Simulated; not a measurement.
The calculation's input:

```
crystal:
  lattice:
    - [2.7036817444, 0.0, 0.0]
    - [0.0, 2.7036817444, 0.0]
    - [0.0, 0.0, 2.7036817444]
  atoms:
    - { symbol: As, position: [0.5, 0.5, 0.5] }
hamiltonian:
  xc: pbe
  pseudopotentials: { kind: paw }
kpoints:
  mp_grid: { grid: [10, 10, 10] }
scf:
  occupations: { method: gaussian, width: 0.02 }
output:
  forces: true
  stress: true
  eigenvalues: true
  write_density: true
  write_potential: true
  elf: true
  volumetric_format: npy
```

Launched as:

```sh
dft run input.yaml --threads 2 --pin off --max-ram 5632MiB --backend cpu --events-out ev --progress --plain --runs-dir out
```

Below, planes, directions and counts refer to the conventional cell (a = 2.70 Å, b = 2.70 Å, c = 2.70 Å, α = 90.00°, β = 90.00°, γ = 90.00°).

Space group Pm-3m; a cell that goes back to a database of computed crystals (as listed there, or changed since), not necessarily the ambient phase; computed pressure about 2 GPa in this cell.

Level of theory: Kohn-Sham DFT of a periodic cell, PBE, built-in PAW.

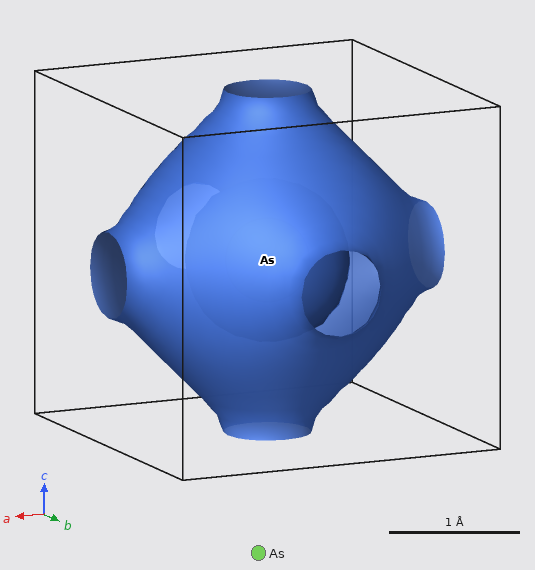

As. Isosurface of the electron localisation function at 0.55 (blue), seen at an oblique angle. Only the valence region is drawn (cores and ρ < 0.01 e/Å³ removed).

In a PAW calculation such maps are meaningful between the atoms, not at the nuclei.

Identify the bonds, lone pairs and shells in this picture.

Answer. The ELF exceeds this value in one network that runs through the whole crystal, counted in one cell of 1 atoms. Regions shared between cells count once. There are no localised bonds or lone pairs at this value. Profiles from the grid: As–As (2.70 Å): the ELF peaks at about 0.65 between the atoms.

Timing: the PBE single point behind this took 0.61 s (wall time) on 2 threads of Arm Neoverse V2, with a peak memory of 0.26 GiB. The host was shared, so the time is rough. The program was a development build.
